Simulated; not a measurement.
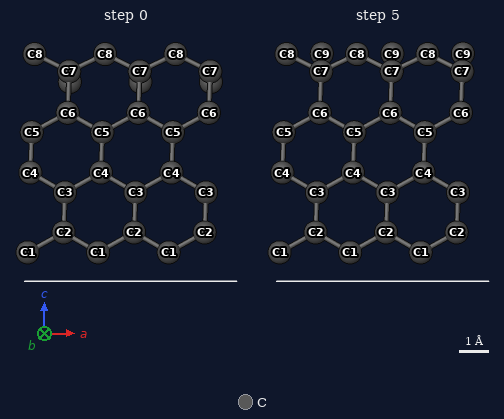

The structure of a slab of composition C (cut from the P6/mmm phase) before (left) and after (right) a constrained relaxation, at one scale.

The picture is a ball-and-stick view of the 3 × 1 repeat of the cell, outlined in the plane, without the vacuum, seen along the b axis.

Case: C over the place (3/6, 2/6) of the surface cell, its height relaxed. The slab is the (1 0 1) face of C with C on it. 8 atoms are held fixed.

Computed with DFT PBEsol, scalar-relativistic, plane waves, PAW. Set-up: plane-wave cutoff 420 eV; k-point mesh 12 × 4 × 1; occupations gaussian; smearing width 0.1 eV; no spin polarisation; dipole correction; atoms relaxed in a fixed cell; force threshold 0.02 eV/Å; at most 25 steps.

> What changed between the two?

The run was cut off at its time limit before the relaxation converged, so the last structure is only a point on the way. C9 moves most: 0.98 Å along the normal (+c). The cell doesn't change. Over 5 geometry steps the energy falls by 0.178 eV per cell of the calculation. Largest force component left free by the constraints: 0.14 eV/Å at the start, 0.17 eV/Å at the end.

Limits of the set-up: the periodic images lie only 2.5 Å apart, so the values are limited by the cell's size.

The PBEsol relaxation behind this (9 atoms in its input) was stopped at its time limit after 3.9 min of wall time on 2 threads of Intel Xeon at 2.5 GHz (Skylake/Cascade Lake), with a peak memory of 0.81 GiB. Launch command: `dft run input.yaml --threads 2 --pin off --max-ram 5120MiB --backend cpu --events-out ev --progress --plain --runs-dir out`. The host was shared, and the program was a development build.
